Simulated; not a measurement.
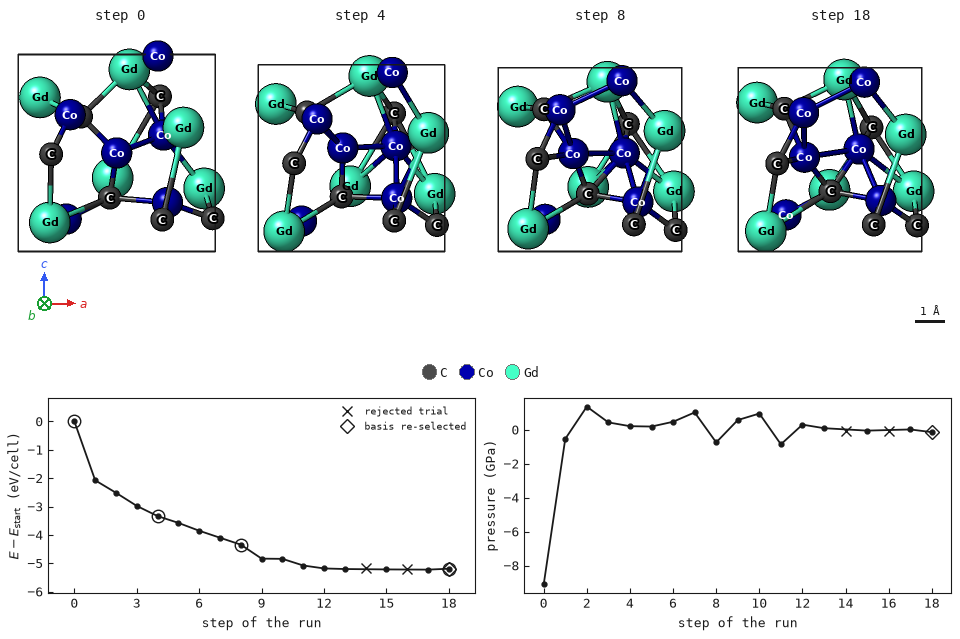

Frames of a relaxation of an amorphous cell of composition GdCoC (coarse preliminary run), marked on the history of the run. A ball-and-stick model of the cell of the calculation (origin shifted), seen along the b axis.

Theory: DFT PBEsol, scalar-relativistic, plane waves, PAW. Settings: plane-wave cutoff 420 eV; k-point mesh 1 × 1 × 1; occupations gaussian; smearing width 0.05 eV; collinear spin; cell relaxed at fixed shape; force threshold 0.05 eV/Å; at most 45 steps.

Describe the path.

A Co atom moves most relative to the cell: 1.02 Å along [−2 −1 0]. By element the largest moves are Co 1.02 Å, C 0.78 Å, Gd 0.50 Å. The drawn cell changes as follows: a = b = c 6.897 → 6.428 Å (−6.8 %); the volume changes by −19.1 %. Some distances before and after: Co–Gd 4.877 → 3.080 Å, C–Co 3.574 → 1.907 Å, Co–Co 3.874 → 2.432 Å, C–Gd 3.618 → 2.404 Å. New bonds form, among them: Co–Co (2.87 → 2.33 Å), Co–Co (2.91 → 2.37 Å), Co–Co (3.87 → 2.43 Å), C–Co (3.03 → 1.89 Å). Bond angles that change, for instance: Co–C–Gd 129.4° → 177.7°, Co–C–Gd 107.1° → 148.3°, C–Co–Gd 103.7° → 64.5°. Over 15 accepted moves (18 points after the start) the energy falls by 5.191 eV per cell of the calculation. The largest force component goes from 1.7 to 0.043 eV/Å. Pressure: −9.11 GPa at the start and −0.14 GPa at the end. The line search rejected the trial steps at points 14, 16 of the run, counted from 0. The SCF was repeated once at an unchanged geometry on a basis and grid sized afresh for the cell, which shifted the energy by 31.9 meV per cell of the calculation at most. The program noted that the starting moments weren't kept. The run may lie on a higher electronic state than the lowest, so the end point isn't shown to be the ground-state structure. Cost: 80 s on 8 threads of Arm Neoverse V2, with other jobs on the host, peak memory 0.75 GiB. From step 0 to 4: a C atom moves most (0.58 Å), volume −15.1 %, energy −3.336 eV per cell of the calculation. From step 4 to 8: a Co atom moves most (0.58 Å), volume −4.5 %, energy −1.007 eV per cell of the calculation. From step 8 to 18: a Gd atom moves most (0.41 Å), volume −0.1 %, energy −0.848 eV per cell of the calculation.

```json
{"step": "0", "E − E(0), meV/atom": "0.00", "largest force component, eV/Å": "1.6793", "pressure, GPa": "-9.11", "volume, Å³/atom": "18.226", "note": ""}
{"step": "1", "E − E(0), meV/atom": "-115.28", "largest force component, eV/Å": "1.2375", "pressure, GPa": "-0.54", "volume, Å³/atom": "16.408", "note": ""}
{"step": "2", "E − E(0), meV/atom": "-139.71", "largest force component, eV/Å": "0.7174", "pressure, GPa": "1.36", "volume, Å³/atom": "15.806", "note": ""}
{"step": "3", "E − E(0), meV/atom": "-165.43", "largest force component, eV/Å": "0.6431", "pressure, GPa": "0.43", "volume, Å³/atom": "15.688", "note": ""}
{"step": "4", "E − E(0), meV/atom": "-185.36", "largest force component, eV/Å": "0.4375", "pressure, GPa": "0.21", "volume, Å³/atom": "15.469", "note": ""}
{"step": "5", "E − E(0), meV/atom": "-198.66", "largest force component, eV/Å": "0.4311", "pressure, GPa": "0.19", "volume, Å³/atom": "15.197", "note": ""}
{"step": "6", "E − E(0), meV/atom": "-214.06", "largest force component, eV/Å": "0.8026", "pressure, GPa": "0.47", "volume, Å³/atom": "14.928", "note": ""}
{"step": "7", "E − E(0), meV/atom": "-227.74", "largest force component, eV/Å": "1.2316", "pressure, GPa": "1.02", "volume, Å³/atom": "14.653", "note": ""}
{"step": "8", "E − E(0), meV/atom": "-241.31", "largest force component, eV/Å": "0.9452", "pressure, GPa": "-0.75", "volume, Å³/atom": "14.772", "note": ""}
{"step": "9", "E − E(0), meV/atom": "-268.67", "largest force component, eV/Å": "0.5922", "pressure, GPa": "0.57", "volume, Å³/atom": "14.694", "note": ""}
{"step": "10", "E − E(0), meV/atom": "-269.06", "largest force component, eV/Å": "1.7969", "pressure, GPa": "0.96", "volume, Å³/atom": "14.710", "note": ""}
{"step": "11", "E − E(0), meV/atom": "-282.10", "largest force component, eV/Å": "0.3896", "pressure, GPa": "-0.86", "volume, Å³/atom": "14.882", "note": ""}
{"step": "12", "E − E(0), meV/atom": "-287.84", "largest force component, eV/Å": "0.2367", "pressure, GPa": "0.30", "volume, Å³/atom": "14.687", "note": ""}
{"step": "13", "E − E(0), meV/atom": "-289.00", "largest force component, eV/Å": "0.1291", "pressure, GPa": "0.09", "volume, Å³/atom": "14.730", "note": ""}
{"step": "14", "E − E(0), meV/atom": "-286.19", "largest force component, eV/Å": "0.5646", "pressure, GPa": "-0.07", "volume, Å³/atom": "14.811", "note": "rejected"}
{"step": "15", "E − E(0), meV/atom": "-289.78", "largest force component, eV/Å": "0.0770", "pressure, GPa": "-0.05", "volume, Å³/atom": "14.761", "note": ""}
{"step": "16", "E − E(0), meV/atom": "-288.70", "largest force component, eV/Å": "0.2123", "pressure, GPa": "-0.09", "volume, Å³/atom": "14.757", "note": "rejected"}
{"step": "17", "E − E(0), meV/atom": "-290.17", "largest force component, eV/Å": "0.0420", "pressure, GPa": "0.02", "volume, Å³/atom": "14.754", "note": ""}
{"step": "18", "E − E(0), meV/atom": "-288.40", "largest force component, eV/Å": "0.0427", "pressure, GPa": "-0.14", "volume, Å³/atom": "14.754", "note": "same geometry, new basis"}
```

Limits of the set-up: the periodic images lie only 6.9 Å apart, so the values are limited by the cell's size.
